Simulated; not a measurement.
A series of calculations on MgO

Part 1: Vibrations

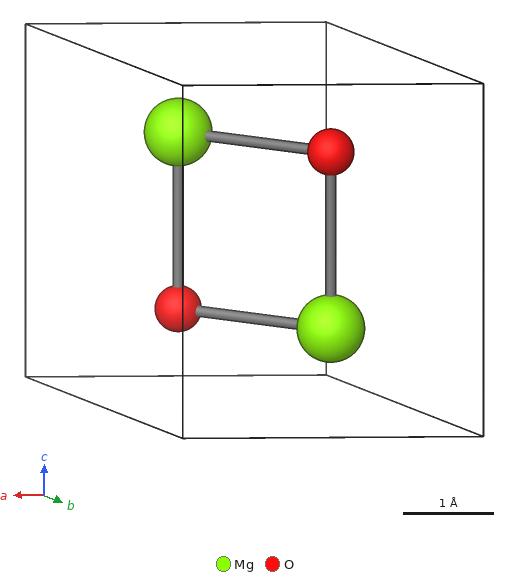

Lattice vibrations of solid MgO relaxed at 22 GPa, space group P6₃/mmc (No. 194), at the zone centre. A ball-and-stick model of the cell of the calculation, seen from a free direction.

Level of theory: DFT PBE, scalar-relativistic, plane waves, PAW. Set-up: plane-wave cutoff 420 eV; k-point mesh 12 × 12 × 6; occupations fixed; target pressure 22 GPa; no spin polarisation.

Frequencies are those without the non-analytic (LO–TO) term.

### List the optical modes.

The calculation's cell holds 4 atoms, so there are 9 optical modes, in 6 levels. The optical modes span 2E₂g + 2B₁g + A₂u + E₁u. No level is unstable.

| level | symmetry | frequency (cm⁻¹) | activity |
| --- | --- | --- | --- |
| 1 | E₂g | 301 | Raman-active |
| 2 | B₁g | 447 | silent |
| 3 | A₂u | 463 | infrared-active |
| 4 | E₁u | 598 | infrared-active |
| 5 | E₂g | 616 | Raman-active |
| 6 | B₁g | 627 | silent |

The modes drawn as arrows (one member of each degenerate set):

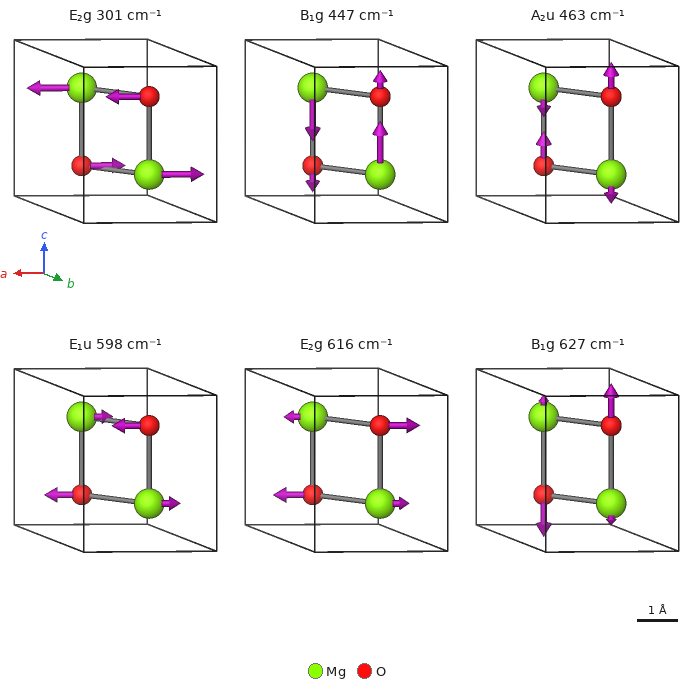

Part 2: One mode

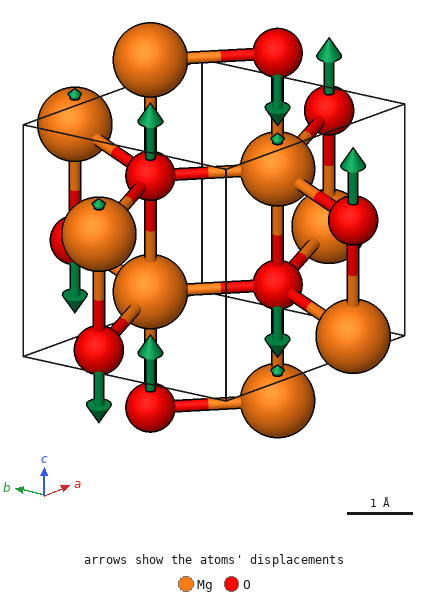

One vibrational mode of solid MgO relaxed at 11 GPa at the zone centre. The green arrows give the relative displacements of the atoms. The picture is a ball-and-stick view of the cell of the calculation, seen from a free direction.

These are results of DFT PBE, scalar-relativistic, plane waves, PAW, not measurements.

Input file:
```yaml
crystal:
  lattice:
    - [3.429837335, 0.0, 0.0]
    - [-1.7149186675, 2.970326263, 0.0]
    - [0.0, 0.0, 4.1394144914]
  atoms:
    - { symbol: Mg, position: [0.6666666667, 0.3333333333, 0.75] }
    - { symbol: Mg, position: [0.3333333333, 0.6666666667, 0.25] }
    - { symbol: O, position: [0.6666666667, 0.3333333333, 0.25] }
    - { symbol: O, position: [0.3333333333, 0.6666666667, 0.75] }
basis:
  ecutwfc: 420
kpoints:
  mp_grid: { grid: [12, 12, 6] }
hamiltonian:
  xc: pbe
scf:
  occupations: { method: fixed }
output:
  eigenvalues: true
phonons:
  method: dfpt
  dielectric: true
  rigid_motions: translations
  eigenvectors: true
```

Command:
```bash
dft run input.yaml --threads 1 --pin off --max-ram 3072MiB --backend cpu --events-out ev --progress --plain --runs-dir out
```

Frequencies are those without the non-analytic (LO–TO) term.

Give the symmetry, activity and frequency of this mode.

This is the B₁g mode at 575 cm⁻¹, the highest optical level, silent by symmetry (neither infrared- nor Raman-active). All motion is along c; atoms of one kind move against one another, with no net shift of any sublattice; it stretches the Mg–O bonds (2.07 Å); the kinetic energy is shared as O 95 %, Mg 5 %.

Part 3: Softest mode

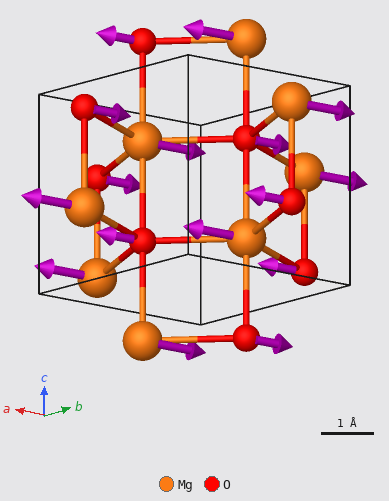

The lowest optical mode of a crystal of MgO relaxed at 5 GPa, space group P6₃/mmc (No. 194), at the zone centre. The purple arrows are the displacements of the atoms (eigenvector over the root of the mass), of arbitrary overall length and sign. A ball-and-stick model of the cell of the calculation, seen from a free direction.

Computed with DFT PBE, scalar-relativistic, plane waves, PAW. Set-up: plane-wave cutoff 420 eV; k-point mesh 6 × 6 × 6; occupations fixed; target pressure 5 GPa; no spin polarisation.

Frequencies are those without the non-analytic (LO–TO) term.

> Is this crystal at a minimum with respect to the drawn distortion?

Yes: this softest mode has a real frequency, and so have all others here. That speaks for this wave vector alone: the rest of the zone wasn't checked in this run. This is the E₂g mode (doubly degenerate; one member of the set is drawn) at 290 cm⁻¹, the lowest optical level, Raman-active by symmetry. All motion is along a; atoms of one kind move against one another, with no net shift of any sublattice; it mainly bends the Mg–O bonds; the kinetic energy is shared as Mg 73 %, O 27 %.

Timing: 3 timed runs behind this (PBE phonon) needed 60 s to 2.4 min of wall time each, on one thread of Intel Xeon Platinum 8488C (Sapphire Rapids). The hosts were shared, and the program was a development build.
